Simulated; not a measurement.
Cell and atoms:

```
Ti O
1.0
     5.70217    0.00000    0.00000
    -2.85108    4.93822    0.00000
     0.00000    0.00000    6.26058
Ti O
3 6
Direct
  0.49502 0.00000 0.33333
  0.00000 0.49502 0.66667
  0.50498 0.50498 0.00000
  0.42529 0.22194 0.17374
  0.77806 0.20335 0.50707
  0.79665 0.57471 0.84041
  0.22194 0.42529 0.82626
  0.20335 0.77806 0.49293
  0.57471 0.79665 0.15959
```

Q: Describe what this structure looks like.

A: Its composition is TiO$_{2}$. The atoms follow space group P3_121 (No. 152); the Bravais lattice is primitive hexagonal. Cell content: 3 Ti, 6 O, that is 3 formula units. The neighbours of Ti are four O in a tetrahedral arrangement at 1.81 Å. About every O there are two Ti in a bent arrangement at 1.81 Å. The bonds build a three-dimensional framework.

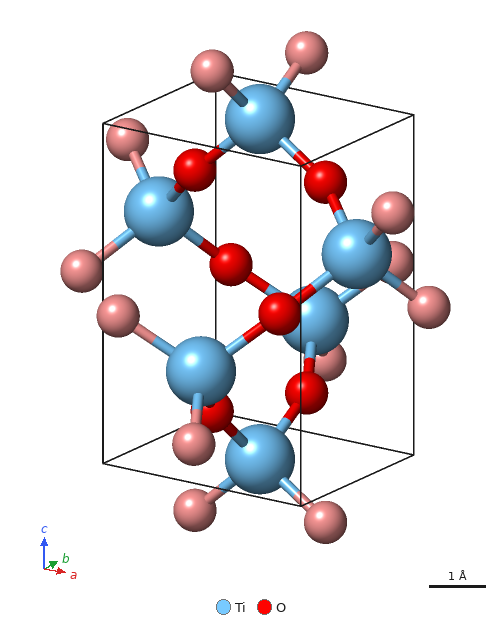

Crystal structure, ball-and-stick style, seen slightly off an axis. The parallelepiped is the conventional unit cell. Bonds that leave the box are completed with the atoms at their other ends, in fainter colours.

Starting structure: an entry, possibly a prediction, of the Crystallography Open Database. The picture shows the end point of a geometry optimisation with DFT PBEsol, scalar-relativistic, plane waves, PAW.

Time and hardware: a run of the PBEsol cell relaxation behind this (9 atoms in its input) took 3.2 min of wall time on 2 threads of Arm Neoverse V1, with a peak memory of 0.49 GiB. The command was `dft run input.yaml --threads 2 --pin off --max-ram 5120MiB --backend cpu --events-out ev --progress --plain --runs-dir out`. The host was shared, and the program was a development build.
